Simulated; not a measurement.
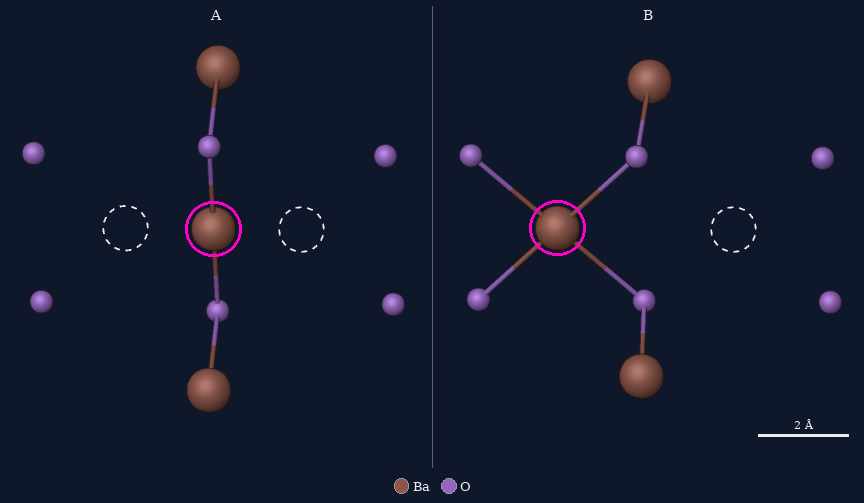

A vacancy jump of barium in BaO (Fm-3m phase), in a cell of charge −2 (on a uniform background) with 15 atoms, whose images lie 7.9 Å apart. One frame is the relaxed vacancy; in the other the neighbouring Ba atom (ringed) was set half-way along its jump of 3.94 Å and all atoms were relaxed in the symmetry of that start. Dashed circles mark empty sites. A ball-and-stick model of the slice 3.8 Å thick through the jump, out to 4.8 Å from its middle, seen across the jump.

All numbers below come from DFT PBE, scalar-relativistic, plane waves, PAW. Settings: plane-wave cutoff 420 eV; k-point mesh 4 × 4 × 4; occupations gaussian; smearing width 0.05 eV; no spin polarisation; atoms relaxed in a fixed cell; force threshold 0.02 eV/Å.

> What does the half-way point cost?

Frame A is the half-way start after relaxation. It lies 0.68 eV above the relaxed vacancy. The atom stays half-way, on the straight line. The symmetry of the start was kept and can hold it there, so for a path with one hump at the middle this is the barrier or an upper bound to it. There it has 2 O as nearest neighbours, the closest at 2.37 Å. The gap on the mesh is 2.16 eV with the relaxed vacancy and 2.38 eV half-way.

Limits of the set-up: the periodic images lie only 7.9 Å apart, so the values are limited by the cell's size; the cell is charged, on a uniform background, and energies carry no finite-size correction.

Of two of the runs behind this (PBE relaxation; inputs of 15 atoms), the shorter took 24 s of wall time and the longer 89 s, on 4 threads of Arm Neoverse V1. Launch command: `dft run input.yaml --threads 4 --pin off --max-ram 9216MiB --backend cpu --events-out ev --progress --plain --runs-dir out`. The hosts were shared with other jobs. The program was a development build.
